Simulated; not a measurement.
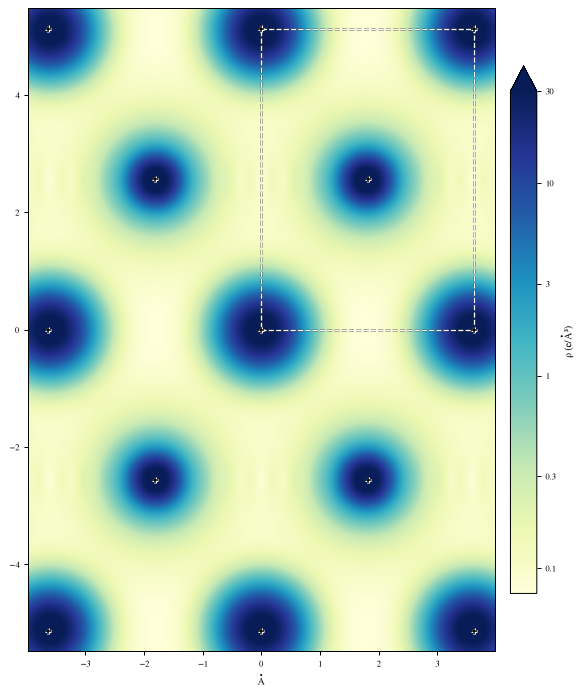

The valence charge density (pseudo) on a plane through atoms (crosses mark nuclei in the plane).

Theory: DFT PBE, spin-orbit coupling, plane waves, PAW.

Candidates:
A. YbZn, a = 3.63 Å, b = 3.63 Å, c = 3.63 Å, α = 90.00°, β = 90.00°, γ = 90.00°. Space group Pm-3m; started from the CsCl prototype; no Hubbard U on the f states.
B. VPt2, a = 2.72 Å, b = 3.80 Å, c = 8.35 Å, α = 90.00°, β = 90.00°, γ = 90.00°. Space group Immm; started from the VPt2 prototype; computed pressure about 5 GPa in this cell.
C. BaF2, a = 6.20 Å, b = 6.20 Å, c = 6.20 Å, α = 90.00°, β = 90.00°, γ = 90.00°. Space group Fm-3m; started from the fluorite prototype.

> Which system is this?

Candidate A: YbZn on the (011) plane of the conventional cell, which holds Yb and Zn. Yb–Zn (3.14 Å): ρ at the midpoint is about 0.13 e/Å³.

Time and hardware: 3 timed runs behind this (PBE single point with spin-orbit coupling; inputs of 2 to 3 atoms) took 13 to 90 s of wall time each, on 4 threads of various AMD EPYC and Arm Neoverse processors. The hosts were shared, so the times are rough. The program was a development build.
